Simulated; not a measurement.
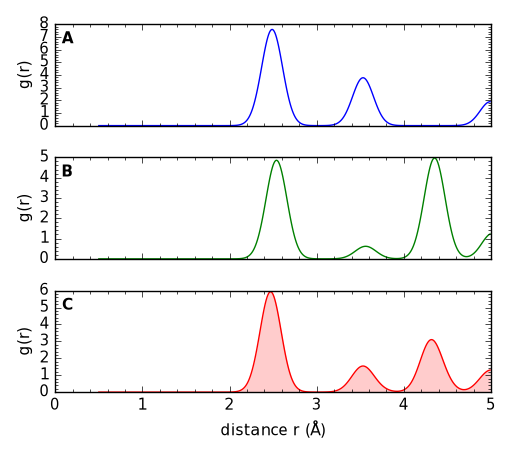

Element-resolved g(r), computed from the atomic positions of FeCo₃, each distance broadened by a Gaussian of σ = 0.12 Å. It is based on the input geometry of an electronic-structure calculation (not necessarily at equilibrium).

```cif
data_structure
_symmetry_space_group_name_H-M 'P4/mmm'
_symmetry_Int_Tables_number 123
_cell_length_a 2.5001
_cell_length_b 2.5001
_cell_length_c 7.1335
_cell_angle_alpha 90.000
_cell_angle_beta 90.000
_cell_angle_gamma 90.000
_cell_volume 44.59
loop_
_atom_site_label
_atom_site_type_symbol
_atom_site_symmetry_multiplicity
_atom_site_Wyckoff_symbol
_atom_site_fract_x
_atom_site_fract_y
_atom_site_fract_z
_atom_site_occupancy
Fe1 Fe 1 a 0.00000 0.00000 0.00000 1
Co1 Co 2 h 0.50000 0.50000 0.74255 1
Co2 Co 1 b 0.00000 0.00000 0.50000 1
```

Which pair of elements belongs to which panel?

Answer. panel A is Fe–Fe (first distance 2.50 Å); panel B is Fe–Co (first distance 2.55 Å); panel C is Co–Co (first distance 2.47–2.50 Å).

Tabulate the first and second shells, merging distances less than 0.12 Å apart and averaging over sites.

Answer.
```csv
pair,first shell (Å),neighbours in it,second shell (Å),neighbours in the second
Fe–Fe,2.50,4 Fe per Fe,3.54,4
Fe–Co,2.55,8 Co per Fe,3.57,2
Co–Co,2.47–2.50,9.33 Co per Co,3.46–3.54,4.67
```
